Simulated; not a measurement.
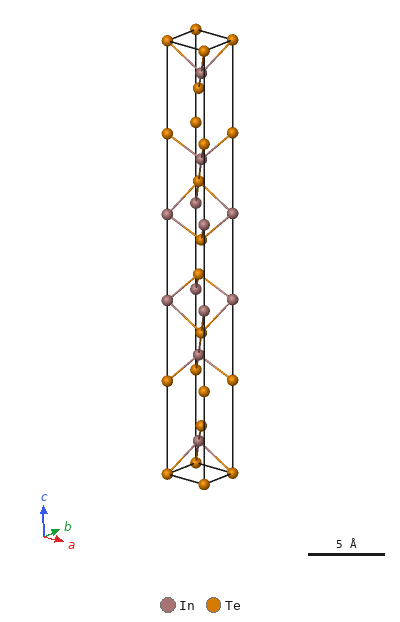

**Figure 1.** The starting structure (ball-and-stick view of the cell 3 times as large as that of the calculation, set on its symmetry axes, seen slightly off an axis). Near neighbours in the crystal (not all of them lie inside the picture): In has 6 Te at 2.93 to 3.20 Å; Te has 3 In at 2.93 Å; Te has 6 In at 3.20 Å.

Geometry relaxation, with input and output: In$_{2}$Te$_{3}$ (part 1 of 2)

System: In$_{2}$Te$_{3}$ (R-3m, 5 atoms in the cell).
Method: DFT PBE, scalar-relativistic, plane waves, PAW, no spin polarisation.

The structure derives from a Materials Project entry. It belongs to a series of runs on one base structure; here: structure listed in a database for this formula (R-3m, No. 166).

The program's output:
```
basis.fft_grid_basis auto: the FFT boxes are laid along the combinations [[1, 0, -1], [0, 1, -1], [0, 0, 1]] of the cell's own vectors, 4.348, 4.348 and 10.106 Å long. The dense box has 30×30×72 points. Along the cell's own vectors, as sized, it would have 72×72×72, 5.76 times as many. Of the 12 symmetry operations that the crystal satisfies within crystal.symmetry.tolerance (time reversal apart; of a slab, those that keep its plane) the dense box along the cell's own vectors carries 12, and the one as laid loses 8 of those. basis.fft_grid_basis: typed keeps the cell's own vectors: state it where this run's energies or levels are differenced outside the engine with another run's, or held beside a run that keeps those vectors.
Engine: dft, aarch64-unknown-linux-gnu
Pseudopotentials: kind: paw
Pseudopotential: In, paw, valence charge 13, recommended cutoff 420 eV (normal), In.paw
Pseudopotential: Te, paw, valence charge 16, recommended cutoff 420 eV (normal), Te.paw
Functional definition: PBE
  parameter kappa = 0.804
  parameter beta = 0.06672455060314922
  exchange = pbe_x(kappa = kappa, mu = beta*pi^2/3)
  correlation = pbe_c(beta = beta)
Crystal: 5 atoms, lattice volume = 160.283 Å³
Basis set: ecut = 420 eV, 3171 PW (Γ), FFT grids on a1−a3, a2−a3, a3, exchange–correlation on 60×60×144 points (8 copies of the dense FFT grid, shifted against one another)
Bands: 45, of which v1, the nominal top of the filled ones, is band 37 counted from 1 (36 counted from 0)
Symmetry: 12 space group operations
Space group: R-3m (ITA 166), of the structure as read, at distance tolerance 5.4e-5 Å
k-points: 189 of 1728
Non-local potential: In, projectors of the file, l = 0: 2, l = 1: 2, l = 2: 2, l = 3: 2
Non-local potential: Te, projectors of the file, l = 0: 2, l = 1: 2, l = 2: 2, l = 3: 2
PAW form: soft (Blöchl's): semilocal exchange-correlation on the pseudo side does not see the compensation charge
PAW one-centre angular grid: In, 590 points (default); XC on 64 Gauss nodes
PAW one-centre angular grid: Te, 590 points (default); XC on 64 Gauss nodes
Initial density: superposition of atomic densities (neutral atoms: chi_scale 0, normalization atom), corrected by the library's trained network
Initial wavefunctions: pseudopotential atomic-orbital guess
Functional: x = pbe(κ = 0.804, μ = 0.2195149727645171), c = pbe(β = 0.06672455060314922)
SCF iter   1: F=—  HF=-32136.807027 eV  |F-HF|=—  |Δ(HF+E_count)|=         —  Δρ=1.35e-3  dr2=7.45e-3  ethr=1.77e-3  ⟨swp⟩=7.3  Hψ=34342  notcnv=0  defer=60
preconditioner: auto → LDOS  [metal: Δε(μ)=0.007 eV  Ē_g=12.789 eV  σ=0.100 eV  W_gap=0.04  n_scr=42 (ndim 8)  ℏωp=19.5 eV  f_vac=0.022  D(μ)=1.32/eV (n_scr^D=2)  β→1.0]
SCF iter   2: F=—  HF=-32136.803115 eV  |F-HF|=—  |Δ(HF+E_count)|=   3.91e-3  Δρ=1.06e-3  dr2=2.85e-3  ethr=1.01e-5  ⟨swp⟩=2.0  Hψ=16094  notcnv=0  defer=111
SCF iter   3: F=—  HF=-32136.802189 eV  |F-HF|=—  |Δ(HF+E_count)|=   9.26e-4  Δρ=2.23e-4  dr2=1.94e-4  ethr=3.85e-6  ⟨swp⟩=2.4  Hψ=13698  notcnv=0  defer=111
SCF iter   4: F=—  HF=-32136.802161 eV  |F-HF|=—  |Δ(HF+E_count)|=   2.78e-5  Δρ=7.33e-5  dr2=7.84e-6  ethr=2.62e-7  ⟨swp⟩=2.0  Hψ=14108  notcnv=0  defer=111
SCF iter   5: F=—  HF=-32136.802156 eV  |F-HF|=—  |Δ(HF+E_count)|=   5.06e-6  Δρ=1.41e-5  dr2=2.60e-7  ethr=1.06e-8  ⟨swp⟩=2.0  Hψ=14115  notcnv=0  defer=111
SCF iter   6: F=-32136.802156 eV  HF=-32136.802156 eV  |F-HF|=3.08e-8  |Δ(HF+E_count)|=   3.86e-7  Δρ=5.48e-6  dr2=5.82e-8  ethr=1.35e-10  ⟨swp⟩=10.8  Hψ=43370  notcnv=0
SCF 1 converged in 6 iterations: F = -32136.802156 eV  dr2 = 5.82e-8
  greatest PAW one-centre occupation: 0.998 electrons in one spin orbital (limit 2), on the Te atom at site 3 (counted from 0), in its partial waves of l = 2
relax step   1: F+E_penalty+E_count = -32136.80215613 eV  Δ(F+E_penalty+E_count) = +0.000e0 eV  max|allowed force component| = 3.182e-2 eV/Å  Δτ_max = 0.0000 Å  P = -0.270 GPa  Ω = 160.283 Å³  (6 SCF iters, dr2 threshold 1.00e-7 eV, accepted)
Crystal: 5 atoms, lattice volume = 159.457 Å³
Basis set: ecut = 420 eV, 3147 PW (Γ), FFT grids on a1−a3, a2−a3, a3, exchange–correlation on 60×60×144 points (8 copies of the dense FFT grid, shifted against one another)
Initial density: handed on by an earlier stage of this run
Initial wavefunctions: those handed on with the density
iter 1 solved again at ethr=1.86e-6 eV; its pass at ethr=3.10e-3 eV (dr2=1.38e-3 eV) is discarded
SCF iter   1: F=—  HF=-32136.802895 eV  |F-HF|=—  |Δ(HF+E_count)|=         —  Δρ=1.18e-3  dr2=1.30e-3  ethr=1.86e-6  ⟨swp⟩=2.9  Hψ=40629  notcnv=0
preconditioner: auto → LDOS  [metal: Δε(μ)=0.006 eV  Ē_g=12.816 eV  σ=0.100 eV  W_gap=0.03  n_scr=42 (ndim 8)  ℏωp=19.5 eV  f_vac=0.021  D(μ)=1.33/eV (n_scr^D=2)  β→1.0]
SCF iter   2: F=—  HF=-32136.802800 eV  |F-HF|=—  |Δ(HF+E_count)|=   9.55e-5  Δρ=6.18e-4  dr2=6.75e-4  ethr=1.75e-6  ⟨swp⟩=2.0  Hψ=14567  notcnv=0
SCF iter   3: F=—  HF=-32136.802533 eV  |F-HF|=—  |Δ(HF+E_count)|=   2.67e-4  Δρ=1.39e-4  dr2=3.32e-5  ethr=9.12e-7  ⟨swp⟩=2.0  Hψ=12847  notcnv=0
SCF iter   4: F=—  HF=-32136.802522 eV  |F-HF|=—  |Δ(HF+E_count)|=   1.09e-5  Δρ=2.34e-5  dr2=1.07e-6  ethr=4.48e-8  ⟨swp⟩=2.0  Hψ=12671  notcnv=0
SCF iter   5: F=-32136.802522 eV  HF=-32136.802522 eV  |F-HF|=7.23e-9  |Δ(HF+E_count)|=   3.45e-8  Δρ=6.80e-6  dr2=6.67e-8  ethr=4.29e-10  ⟨swp⟩=7.5  Hψ=37552  notcnv=0
SCF 2 converged in 5 iterations: F = -32136.802522 eV  dr2 = 6.67e-8
relax step   2: F+E_penalty+E_count = -32136.80252206 eV  Δ(F+E_penalty+E_count) = -3.659e-4 eV  max|allowed force component| = 3.988e-2 eV/Å  Δτ_max = 0.0236 Å  P = +0.097 GPa  Ω = 159.457 Å³  energy of the carried Pulay correction = +1.653e-4 eV  (5 SCF iters, dr2 threshold 3.17e-7 eV, accepted)
Crystal: 5 atoms, lattice volume = 159.204 Å³
iter 1 solved again at ethr=9.63e-7 eV; its pass at ethr=3.10e-3 eV (dr2=7.12e-4 eV) is discarded
SCF iter   1: F=—  HF=-32136.803867 eV  |F-HF|=—  |Δ(HF+E_count)|=         —  Δρ=8.37e-4  dr2=7.41e-4  ethr=9.63e-7  ⟨swp⟩=3.7  Hψ=41302  notcnv=0
preconditioner: auto → LDOS  [metal: Δε(μ)=0.014 eV  Ē_g=12.806 eV  σ=0.100 eV  W_gap=0.08  n_scr=42 (ndim 8)  ℏωp=19.5 eV  f_vac=0.020  D(μ)=1.29/eV (n_scr^D=2)  β→1.0]
SCF iter   2: F=—  HF=-32136.803858 eV  |F-HF|=—  |Δ(HF+E_count)|=   8.94e-6  Δρ=4.75e-4  dr2=4.64e-4  ethr=9.63e-7  ⟨swp⟩=2.0  Hψ=14570  notcnv=0
SCF iter   3: F=—  HF=-32136.803688 eV  |F-HF|=—  |Δ(HF+E_count)|=   1.70e-4  Δρ=1.00e-4  dr2=1.92e-5  ethr=6.26e-7  ⟨swp⟩=2.0  Hψ=14563  notcnv=0
SCF iter   4: F=—  HF=-32136.803677 eV  |F-HF|=—  |Δ(HF+E_count)|=   1.04e-5  Δρ=1.70e-5  dr2=4.80e-7  ethr=2.59e-8  ⟨swp⟩=2.0  Hψ=14567  notcnv=0
SCF iter   5: F=-32136.803677 eV  HF=-32136.803677 eV  |F-HF|=1.06e-8  |Δ(HF+E_count)|=   5.09e-8  Δρ=4.99e-6  dr2=4.55e-8  ethr=1.77e-10  ⟨swp⟩=7.0  Hψ=36447  notcnv=0
SCF 3 converged in 5 iterations: F = -32136.803677 eV  dr2 = 4.55e-8
relax step   3: F+E_penalty+E_count = -32136.80367741 eV  Δ(F+E_penalty+E_count) = -1.155e-3 eV  max|allowed force component| = 5.642e-3 eV/Å  Δτ_max = 0.0201 Å  P = +0.023 GPa  Ω = 159.204 Å³  energy of the carried Pulay correction = +2.162e-4 eV  (5 SCF iters, dr2 threshold 1.31e-7 eV, accepted)
Initial wavefunctions: pseudopotential atomic-orbital guess (no wavefunctions were taken with the density)
iter 1 solved again at ethr=4.13e-7 eV; its pass at ethr=3.10e-3 eV (dr2=3.06e-4 eV) is discarded
SCF iter   1: F=—  HF=-32136.803459 eV  |F-HF|=—  |Δ(HF+E_count)|=         —  Δρ=1.09e-5  dr2=7.17e-8  ethr=4.13e-7  ⟨swp⟩=3.0  Hψ=56340  notcnv=0
eigensolver tolerance schedule: the retry pair's looser diagonalisation over-reported the residual by 4260.69 of it (diagonalisation noise at 1.31 of the residual, at the tolerance the schedule requests for it); recorded, not acted on — ethr = c·dr2/N_el stays at c = 1.0e-1
preconditioner: auto → LDOS  [metal: Δε(μ)=0.010 eV  Ē_g=12.806 eV  σ=0.100 eV  W_gap=0.06  n_scr=42 (ndim 8)  ℏωp=19.5 eV  f_vac=0.020  D(μ)=1.29/eV (n_scr^D=2)  β→1.0]
SCF iter   2: F=—  HF=-32136.803456 eV  |F-HF|=—  |Δ(HF+E_count)|=   2.59e-6  Δρ=5.46e-6  dr2=6.25e-8  ethr=9.69e-11  ⟨swp⟩=3.2  Hψ=17703  notcnv=0
SCF iter   3: F=—  HF=-32136.803456 eV  |F-HF|=—  |Δ(HF+E_count)|=   2.11e-8  Δρ=1.19e-6  dr2=2.62e-9  ethr=8.45e-11  ⟨swp⟩=2.0  Hψ=12665  notcnv=0
SCF iter   4: F=—  HF=-32136.803456 eV  |F-HF|=—  |Δ(HF+E_count)|=  2.18e-11  Δρ=3.17e-7  dr2=2.39e-10  ethr=3.53e-12  ⟨swp⟩=2.0  Hψ=14568  notcnv=0
SCF iter   5: F=-32136.803456 eV  HF=-32136.803456 eV  |F-HF|=0.00e0  |Δ(HF+E_count)|=  6.18e-11  Δρ=5.75e-8  dr2=5.13e-12  ethr=1.00e-12  ⟨swp⟩=7.1  Hψ=35146  notcnv=0
SCF 4 converged in 5 iterations: F = -32136.803456 eV  dr2 = 5.13e-12
relax step   4: F+E_penalty+E_count = -32136.80345630 eV  Δ(F+E_penalty+E_count) = +2.211e-4 eV  max|allowed force component| = 5.562e-3 eV/Å  Δτ_max = 0.0000 Å  P = +0.023 GPa  Ω = 159.204 Å³  stress off target by 2.92e-2 GPa  SCF on the basis re-selected at this cell (its energy is not comparable with the rows above)  (5 SCF iters)
```

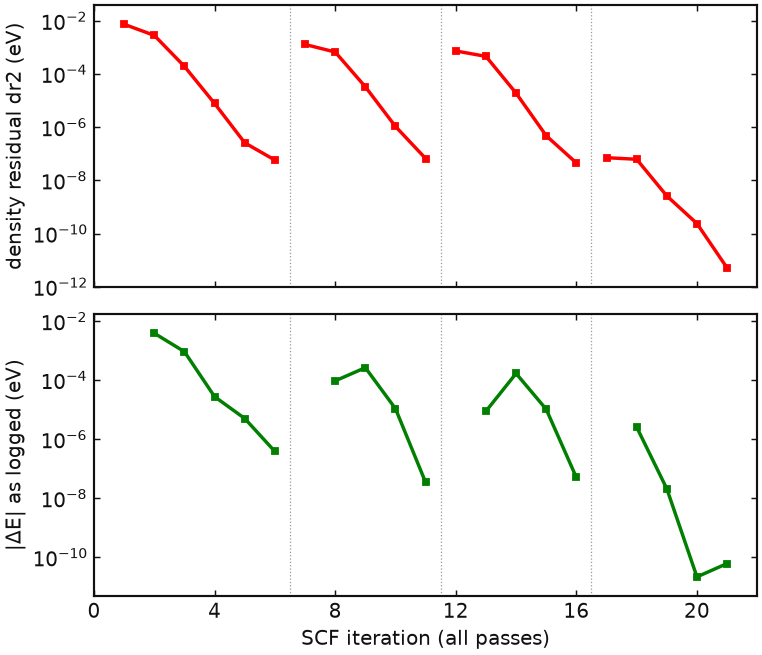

**Figure 2.** Convergence of the self-consistent field: density residual dr2 and size of the energy change against the SCF iteration. The dotted lines part the SCF passes of the relaxation: geometry steps, rejected trials and re-solves on a re-selected basis. The passes take 6, 5, 5 and 5 iterations.

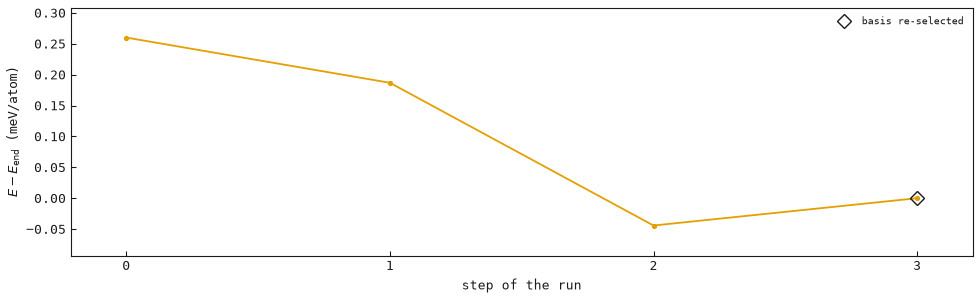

**Figure 3.** Progress of the relaxation, step by step (the first geometry is step 0 here and step 1 in the log). The largest moves relative to the cell, 0.007 Å, are those of In1 and In2. By element the largest moves are In 0.007 Å, Te 0.004 Å. Cell: a = b 4.348 → 4.342 Å (−0.1 %), c 29.367 → 29.255 Å (−0.4 %). Volume −0.7 %. Among the contacts that change: In1–Te5 3.196 → 3.184 Å, In1–Te3 2.930 → 2.926 Å. The space group stays R-3m (No. 166). The energy falls by 0.3 meV per atom in 2 geometry steps. Largest force component: 0.032 eV/Å at the start, 0.0056 eV/Å at the end. The pressure goes from −0.27 to 0.02 GPa. A last SCF at the same geometry on a re-selected plane-wave basis shifts the energy by +0.0 meV per atom. (Atoms are counted from 1 in the order of the input.)

```
basis re-selected at this cell: Δ(F+E_penalty+E_count) = +2.211e-4 eV, ΔP = +0.000 GPa vs the last step (what re-selecting the basis moved, of the pressure what is left beyond the Pulay correction that the steps carried, after the strain that the cell walked since its last selection, with what the two solves' SCF thresholds leave and, on support functions, any second-order correction that the steps lacked; it is no measure of the basis error at this ecutwfc). This SCF's stress stands 2.92e-2 GPa from its target on what of the cell is left free (relax.cell.stress_tol is 5.00e-2 GPa) and its largest allowed force component is 5.56e-3 eV/Å (relax.f_tol is 1.00e-2 eV/Å): within both
SCF converged after 5 iterations
Free energy (F): -32136.803456 eV
Harris-Foulkes:  -32136.803456 eV  (|F-HF|=0.00e0)
Internal energy: -32136.796990 eV  (E = F + TS)
E sigma→0 (E₀):  -32136.800223 eV
Entropy (-TS):   -0.006466 eV (-1.293 meV/atom)
Fermi energy:    8.298423 eV
```

The PBE cell relaxation behind this (5 atoms in its input) needed 6.9 min of wall time on one thread of Arm Neoverse V1, with a peak memory of 1.1 GiB. Command: `dft run input.yaml --threads 1 --pin off --max-ram 2560MiB --backend cpu --events-out ev --progress --plain --runs-dir out`. The host was shared, and the program was a development build.
